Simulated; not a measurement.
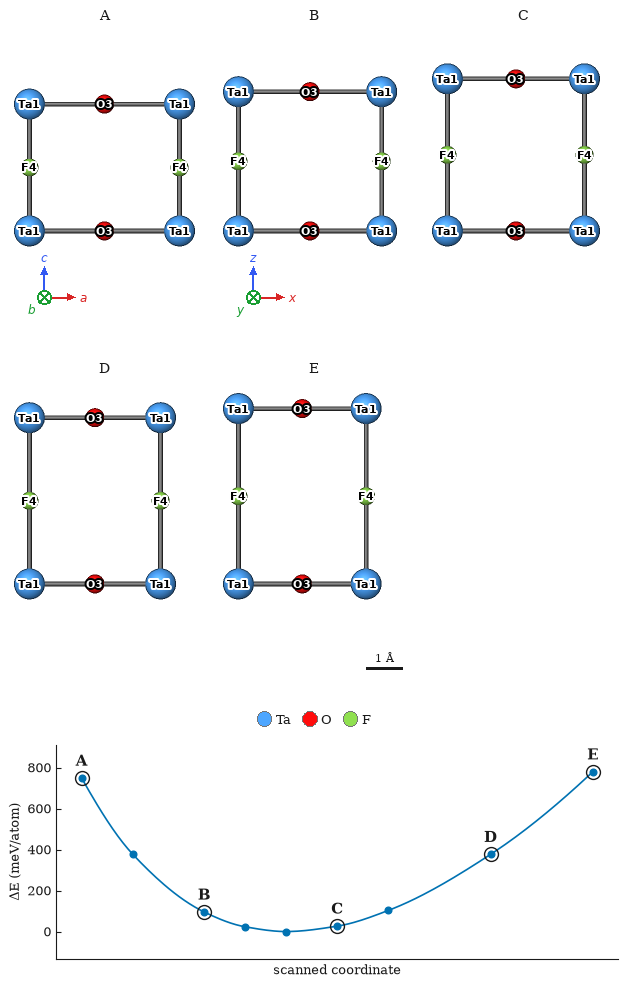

Frames of a one-coordinate scan of solid TaO₂F (P4/mmm). x, y and z are the Cartesian axes of the input. The picture is a ball-and-stick view of the cell of the calculation, seen along the b axis.

All numbers below come from DFT PBE, scalar-relativistic, plane waves, PAW. Set-up: plane-wave cutoff 420 eV; k-point mesh 8 × 8 × 8; occupations gaussian; smearing width 0.05 eV; no spin polarisation. Energies (free energies at the smearing named) are counted from the cell as listed in its source, which wasn't relaxed.

> Which coordinate changes from frame to frame?

The ratio of the cell's length along z to its lengths across, counted as 1 for the reference, is changed at fixed volume (a c/a path), with the atoms kept at their fractional coordinates. In the frames the relative ratio is 0.80 (A), 0.92 (B), 1.05 (C), 1.20 (D), 1.30 (E). The lowest computed point lies at the relative ratio 1.00 (0 meV/atom). At the ends of the scan the energy is 748 meV/atom (0.80) and 779 meV/atom (1.30). The unrelaxed reference is under a pressure of −0.7 GPa. The distortion keeps the space group P4/mmm. At the relative ratio 1.30 the cell of the drawing goes a 3.889 → 3.563 Å, b 3.889 → 3.563 Å, c 4.109 → 4.895 Å.

Timing: 9 of the runs behind this (PBE single point; inputs of 4 atoms) needed 4.6 to 5.5 s of wall time each (median 5 s), on one thread (processor not recorded). The program was a development build.
